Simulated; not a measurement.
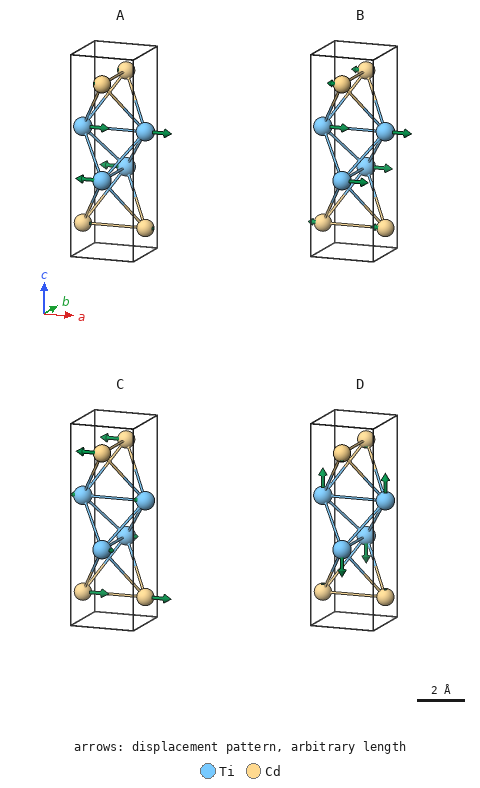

Four optical modes of solid TiCd at the zone centre, in no order (one member of each degenerate set). Displacements are drawn as green arrows; their common scale and sign are arbitrary. The picture is a ball-and-stick view of the cell of the calculation, seen slightly off an axis.

The calculation used an electronic-structure code, DFT PBEsol, scalar-relativistic, plane waves, PAW. Settings: plane-wave cutoff 420 eV; k-point mesh 14 × 14 × 6; occupations fermi dirac; smearing width 0.15 eV; no spin polarisation.

The frequencies depend somewhat on the k-mesh and the smearing.

### Order them from the lowest to the highest frequency (imaginary ones first).

C (66 cm⁻¹), B (104 cm⁻¹), A (177 cm⁻¹), D (267 cm⁻¹). C, E_g: All motion is along a; atoms of one kind move against one another, with no net shift of any sublattice; the kinetic energy is shared as Cd 97 %, Ti 3 %. B, E_u: The Ti sublattice moves against the Cd sublattice, along a; the kinetic energy is shared as Ti 70 %, Cd 30 %. A, E_g: All motion is along a; atoms of one kind move against one another, with no net shift of any sublattice; the kinetic energy is shared as Ti 97 %, Cd 3 %. D, A₁g: All motion is along c; atoms of one kind move against one another, with no net shift of any sublattice; the kinetic energy is shared as Ti 98 %, Cd 2 %. The crystal is metallic in this run.

Cost: a run of the PBEsol phonon calculation behind this took 6.7 min on one thread of Arm Neoverse V1, with a peak memory of 2.1 GiB. The command was `dft run input.yaml --threads 1 --pin off --max-ram 3072MiB --backend cpu --events-out ev --progress --plain --runs-dir out`. The host was shared, and the program was a development build.
